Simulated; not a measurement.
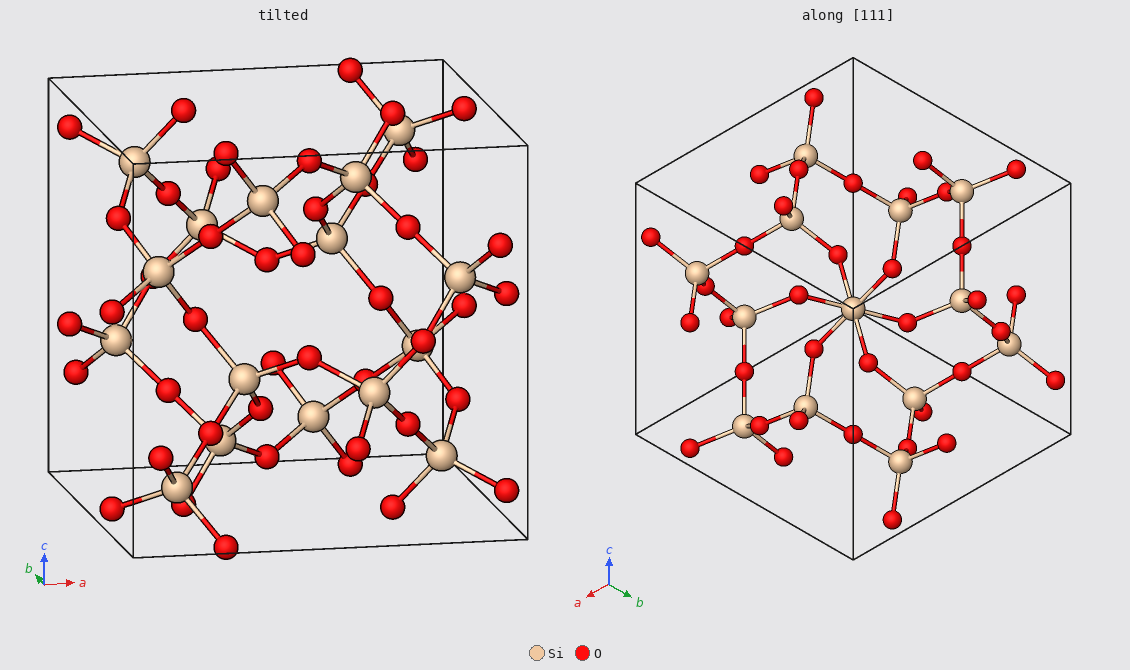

Ball-and-stick representation of a periodic structure, projected slightly off an axis and along [111]. The box is the conventional unit cell; atoms on or close to its faces, edges and corners are drawn wherever they repeat.

Caption:

This is SiO2. The structure has Ia-3 (No. 206) symmetry and a body-centred cubic lattice. Counting shared atoms by their share gives 16 Si, 32 O, or 48 atoms. Si bonds to four O in a tetrahedral arrangement. Each O has two Si. The bonds build a three-dimensional framework.

The initial geometry was a structure listed in the Materials Project. Earlier steps of the study, as a rule a relaxation of our own, may have changed the cell and positions, so they can lie some per cent off the listed ones. It was run through an electronic-structure code as a DFT input.

The LDA single point behind this (24 atoms in its input) took 11 s of wall time on 4 threads of Intel Xeon at 2.5 GHz (Skylake/Cascade Lake), with a peak memory of 0.94 GiB. The host was shared with other jobs. The program was a development build.
